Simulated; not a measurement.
Structure data:

```xyz
12
Lattice="9.3831 0.0000 0.0000 0.0000 6.6348 0.0000 0.0000 0.0000 20.6915" Properties=species:S:1:pos:R:3 pbc="T T T"
In    2.3458    3.3174    7.8168
In    7.0373    3.3174    7.8168
Sb    4.6915    1.6587    7.8168
Sb    0.0000    1.6587    7.8168
In    4.6915    0.4589   10.4381
In    0.0000    0.4589   10.4381
Sb    7.0373    5.4191    9.9041
Sb    2.3458    5.4191    9.9041
In    7.0373    3.2838   11.8563
In    2.3458    3.2838   11.8563
Sb    0.0000    1.9797   12.8747
Sb    4.6915    1.9797   12.8747
```

Question: What would you see if this were drawn?

Answer: The compound is InSb. It has 12 atoms to the cell (6 In, 6 Sb). In takes three kinds of site: two a cell with three Sb in a trigonal pyramidal arrangement at 2.87 to 2.96 Å; two a cell with four Sb in a distorted tetrahedral arrangement at 2.87 to 2.93 Å; two a cell with three Sb in a distorted trigonal planar arrangement at 2.87 to 2.89 Å. Sb takes three kinds of site: two a cell with three In in a trigonal pyramidal arrangement at 2.87 to 2.88 Å; two a cell with four In in a distorted tetrahedral arrangement at 2.89 to 2.96 Å; two a cell with three In in a trigonal pyramidal arrangement at 2.87 Å. The bonds build InSb layers parallel to (001).

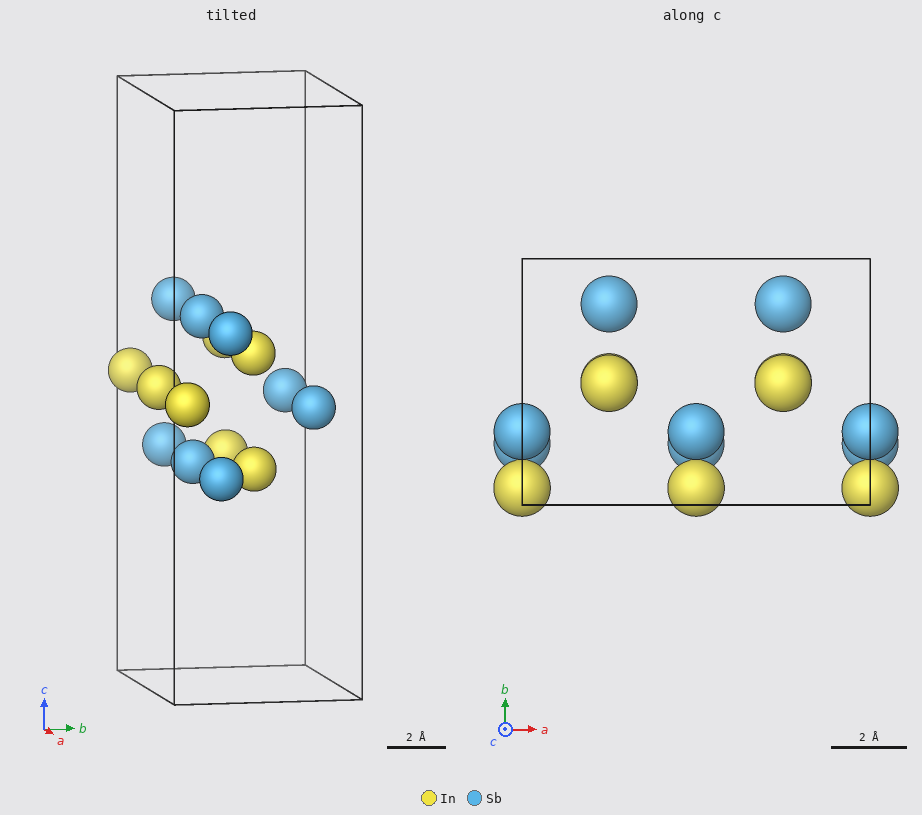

Spheres-only drawing of the structure, looking slightly off an axis and along the c axis. One simulation cell is framed, with atoms on its boundary repeated.

Source of the structure: a structure as deposited in the Crystallography Open Database, from which, or from its relaxed cell, a slab was cut. The atoms were relaxed in a fixed cell with DFT PBE, scalar-relativistic, plane waves, PAW, but for four held in place.

Some atoms were held in place while the others relaxed, and force components of up to 0.7 eV/Å remain on the held ones.

A run of the PBE relaxation behind this (12 atoms in its input) took 1.9 min of wall time on 4 threads of Arm Neoverse V2, with a peak memory of 2.2 GiB. Command: `dft run input.yaml --threads 4 --pin off --max-ram 10240MiB --backend cpu --events-out ev --progress --plain --runs-dir out`. The host was shared, so the time is rough. The program was a development build.
